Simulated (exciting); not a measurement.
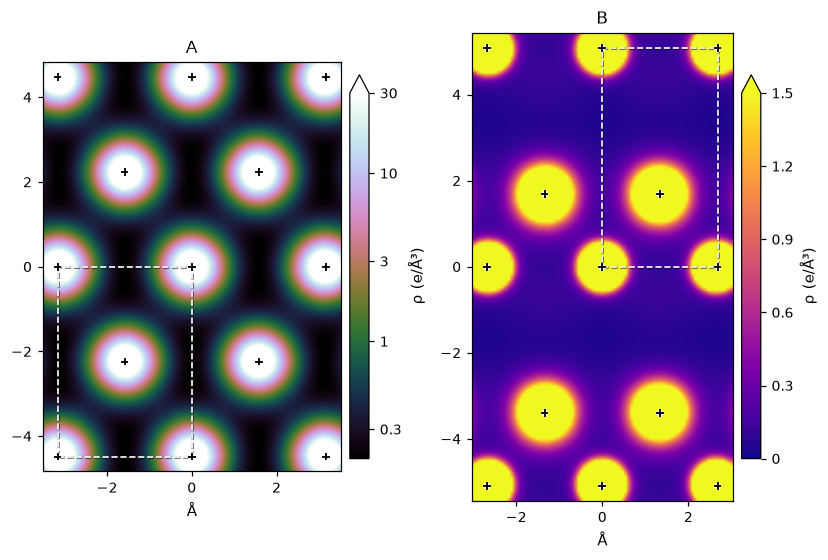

The total electron density of 2 systems, each on a plane through atoms (crosses mark nuclei in the plane).

The calculation used Kohn-Sham DFT of a periodic cell, LDA, all-electron LAPW+lo, shipped species files (exciting sodium).

System 1: Pt, the (011) plane of the conventional cell. Space group Im-3m; a cell that goes back to a database of computed crystals (as listed there, or changed since), not necessarily the ambient phase.

```xyz
2
Lattice="3.1684 0.0000 0.0000 0.0000 3.1684 0.0000 0.0000 0.0000 3.1684" Properties=species:S:1:pos:R:3 pbc="T T T"
Pt    0.0000    0.0000    0.0000
Pt    1.5842    1.5842    1.5842
```

System 2: MgO, the (110) plane of the conventional cell. Space group P-6m2; a cell that goes back to a database of computed crystals (as listed there, or changed since), not necessarily the ambient phase.

```cif
data_structure
_symmetry_space_group_name_H-M 'P 1'
_symmetry_Int_Tables_number 1
_cell_length_a 2.9380
_cell_length_b 2.9380
_cell_length_c 2.6797
_cell_angle_alpha 90.000
_cell_angle_beta 90.000
_cell_angle_gamma 120.000
_cell_volume 20.03
loop_
_atom_site_label
_atom_site_type_symbol
_atom_site_fract_x
_atom_site_fract_y
_atom_site_fract_z
_atom_site_occupancy
Mg1 Mg 0.00000 0.00000 0.00000 1
O1 O 0.33333 0.66667 0.50000 1
```

### Match each panel to its system.

Panel A is system 1, Pt: the plane holds Pt. Pt–Pt (2.74 Å): the density is about 0.39 e/Å³ at the midpoint. Panel B is system 2, MgO: the plane holds Mg and O. Mg–O (2.16 Å): the density is about 0.31 e/Å³ at the midpoint.

Of two timed runs behind this (LDA single point), the shorter needed 60 s of wall time and the longer 4.5 min, on one thread of Arm Neoverse V2. Launch command of the longer: `OMP_NUM_THREADS=1 exciting_smp`. The hosts were shared with other jobs, which can slow a run.
